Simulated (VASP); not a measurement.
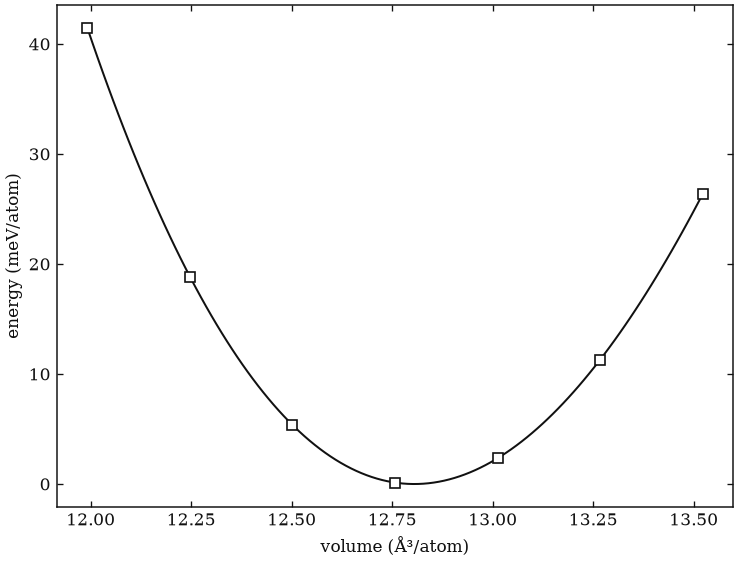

The picture above shows the energy against volume for HfZrC₂, space group P4/mmm (No. 123).

The given structure:
```
CELL_PARAMETERS angstrom
3.30630 0.00000 0.00000
0.00000 3.30630 0.00000
0.00000 0.00000 4.66789
ATOMIC_POSITIONS crystal
Hf 0.00000 0.00000 0.00000
Zr 0.50000 0.50000 0.50000
C 0.50000 0.50000 0.00000
C 0.00000 0.00000 0.50000
```

How it was computed, with VASP 6.6.1: plane-wave DFT, no spin polarisation; energies at scaled volumes of the given cell, shape and fractions fixed, counted from the fit's minimum, third-order Birch-Murnaghan fit. Level: PBE.

```json
{"setting": "k mesh", "value": "8×8×6"}
{"setting": "occupations", "value": "Fermi–Dirac"}
{"setting": "smearing width", "value": "0.05 eV"}
{"setting": "potentials", "value": "VASP PAW PBE potentials, recommended"}
{"setting": "wave cutoff", "value": "520 eV"}
```

Question: What equilibrium volume and bulk modulus follow from the curve?

Answer: A third-order Birch–Murnaghan fit gives V0 = 12.80 Å³/atom, B0 = 230 GPa and B′ = 4.0.

Note: the atomic fractions, and in a volume scan the shape, are frozen while scaling, which makes layered, chain and framework solids too stiff.

Wall-clock times with 4 atoms in the input: PBE single point, 1.7 min; PBE equation of state (7 runs), 64 s to 11 min each. They ran on one MPI rank of Intel Xeon Platinum 8375C (Ice Lake). Launch command: `mpirun -np 1 vasp_std > vasp.out`. This isn't a like-for-like benchmark. The hosts were shared, so the times are rough.
